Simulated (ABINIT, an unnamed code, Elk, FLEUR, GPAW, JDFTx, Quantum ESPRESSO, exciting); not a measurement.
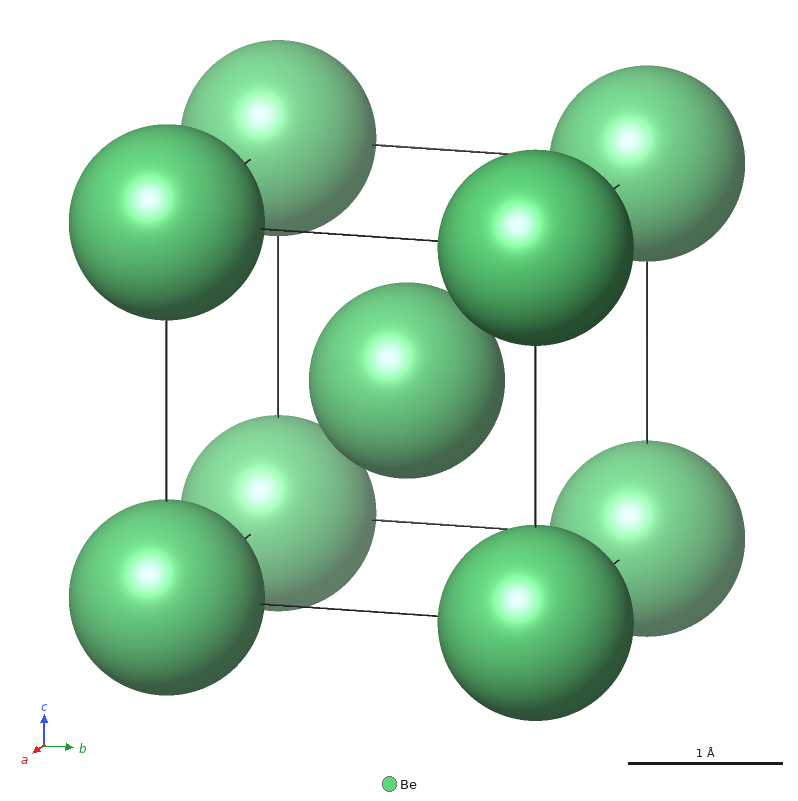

Be, body-centred cubic (W type), space group Im-3m (No. 229), a = 2.506 Å, b = 2.506 Å, c = 2.506 Å, α = 90.00°, β = 90.00°, γ = 90.00° (7.87 Å³/atom). An orthographic spheres-only view of the structure, slightly off an axis. Lines trace the edges of the conventional unit cell. The cell is a structure listed in the Materials Project. This isn't the form of Be at room conditions, which is hcp.

The cell was scaled uniformly, at fixed shape and fractional positions, in eight programs or potential sets. Alike in all runs: functional PBE; k mesh 15 × 15 × 15 on the run's cell of 1 atom; occupations fermi-dirac, width 0.05 eV; no spin polarisation; no spin-orbit coupling.

Energies from FLEUR (all-electron):

```tsv
volume (Å³/atom)	E − E(lowest point) (meV/atom)
7.399	9.20
7.556	3.37
7.714	0.39
7.871	0.00
8.029	2.01
8.186	6.20
8.343	12.41
```

What equilibrium volume and bulk modulus do these points give?

Answer. V0 = 7.82 Å³/atom (a0 = 2.500 Å), B0 = 124 GPa and B0′ = 3.3. V0 lies 0.7 % below the volume of the cell as given.

The same fit in all programs:

| program | V0 (Å³/atom) | a0 (Å) | B0 (GPa) | B0′ |
| --- | --- | --- | --- | --- |
| FLEUR (all-electron) | 7.82 | 2.500 | 124 | 3.3 |
| exciting (all-electron) | 7.83 | 2.502 | 124 | 3.5 |
| Elk (all-electron) | 7.82 | 2.501 | 124 | 3.3 |
| unnamed-code LAPW (all-electron) | 7.81 | 2.500 | 124 | 3.4 |
| ABINIT (JTH PAW PBE v2.0) | ? | ? | ? | ? |
| Quantum ESPRESSO (SSSP 1.3 efficiency) | 7.85 | 2.505 | 124 | 3.3 |
| JDFTx (PseudoDojo 0.5 standard) | 7.88 | 2.507 | 125 | 3.3 |
| GPAW (PAW data 1.2.1) | 7.92 | 2.512 | 124 | 3.4 |

Estimate the row of ABINIT (JTH PAW PBE v2.0).

Answer. V0 = 7.82 Å³/atom, a0 = 2.500 Å, B0 = 125 GPa and B0′ = 3.3. The other rows span 7.81 to 7.92 Å³/atom and 124 to 125 GPa.

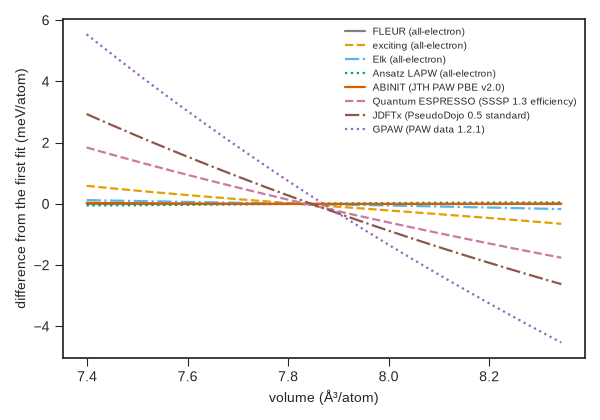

Each fitted curve, counted from its own minimum, less that of FLEUR (all-electron). With one functional throughout, the spread comes from potentials, basis sets and numerical settings; B0′ is uncertain by a few tenths over so narrow a range.

Wall times: PBE equation of state in the unnamed code, 15 s on one thread. The hosts were shared, and the unnamed code was a development build. Quantum ESPRESSO was version 7.5.
